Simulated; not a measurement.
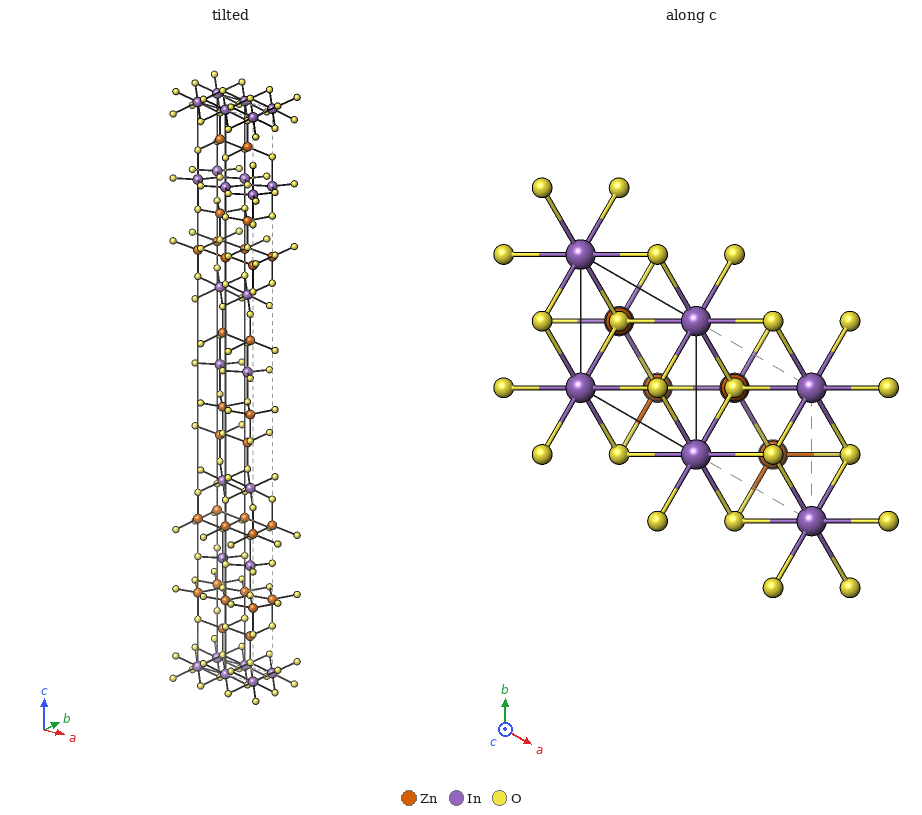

Structure drawing (ball-and-stick), viewed slightly off an axis and along the c axis. The drawing covers 2×1×1 cells, and the solid lines enclose one conventional unit cell. A few atoms beyond the faces are included.

Summary of the structure:

It has the composition Zn$_{3}$In$_{2}$O$_{6}$. The structure has R3m (No. 160) symmetry and a rhombohedral (trigonal R) lattice. The cell comprises 3 formula units: 9 Zn, 6 In, 18 O. Zn is coordinated by four O in a distorted tetrahedral arrangement. In takes two kinds of site: 3a with six O in a distorted octahedral arrangement; 3a with five O in a distorted trigonal bipyramidal arrangement. Neighbours within bonding distance: O 3 to 4 (mean 3.8). The bonds build a three-dimensional framework.

It goes back to a structure listed in the Materials Project. Earlier steps of the study, as a rule a relaxation of our own, may have changed the cell and positions, so they can lie some per cent off the listed ones. A calculation with the program used it as input.

Run time: the HSE06 single point behind this (11 atoms in its input) took 5 min of wall time on one NVIDIA H100 GPU, with 2 threads of AMD EPYC 7R13 (Zen 3). The host was shared, and the program was a development build.
